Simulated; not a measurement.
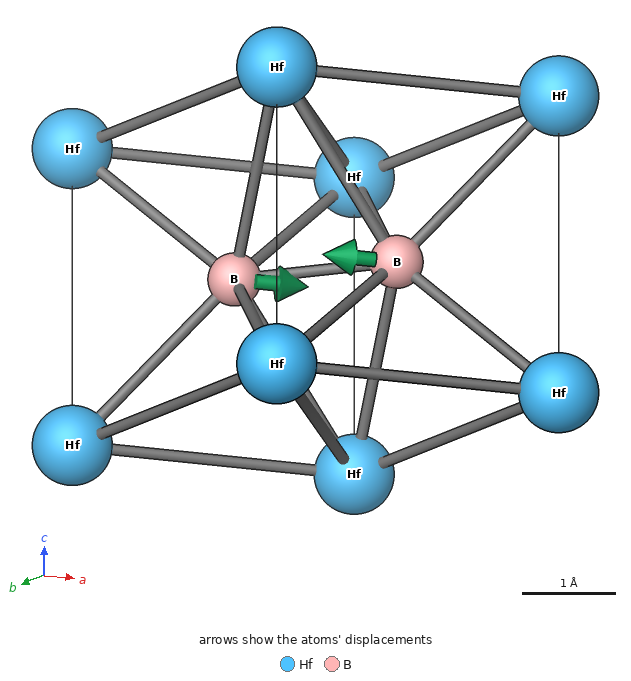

One vibrational mode of solid HfB2 at the zone centre. The green arrows are the displacements of the atoms (eigenvector over the root of the mass), of arbitrary overall length and sign. A ball-and-stick model of the cell of the calculation, seen from a free direction.

Level of theory: DFT PBE, scalar-relativistic, plane waves, PAW.

The input:
```yaml
crystal:
  lattice:
    - [3.1459702706, -2.9e-09, 0.0]
    - [-1.5729851328, 2.7244901754, 0.0]
    - [0.0, 0.0, 3.4861333876]
  atoms:
    - { symbol: Hf, position: [0.0, 0.0, 0.0] }
    - { symbol: B, position: [0.3333333333, 0.6666666667, 0.5] }
    - { symbol: B, position: [0.6666666667, 0.3333333333, 0.5] }
basis:
  ecutwfc: 420
kpoints:
  mp_grid: { grid: [18, 18, 14] }
hamiltonian:
  xc: pbe
scf:
  occupations: { method: fermi_dirac, width: 0.15 }
output:
  eigenvalues: true
phonons:
  method: dfpt
  eigenvectors: true
```

Run as
```bash
dft run input.yaml --threads 1 --pin off --max-ram 2560MiB --backend cpu --events-out ev --progress --plain --runs-dir out
```

The frequencies depend somewhat on the k-mesh and the smearing.

**Give the symmetry, activity and frequency of this mode.**

This is the E₂g mode (doubly degenerate; one member of the set is drawn) at 797 cm⁻¹, the highest optical level, Raman-active by symmetry. The Hf atoms stay at rest; all motion is along a; atoms of one kind move against one another, with no net shift of their sublattice; it stretches the shortest B–B bonds (1.82 Å).

Run time: the PBE phonon run behind this took 5.3 min on one thread of Arm Neoverse N1, with a peak memory of 1.6 GiB. The host was shared with other jobs. The program was a development build.
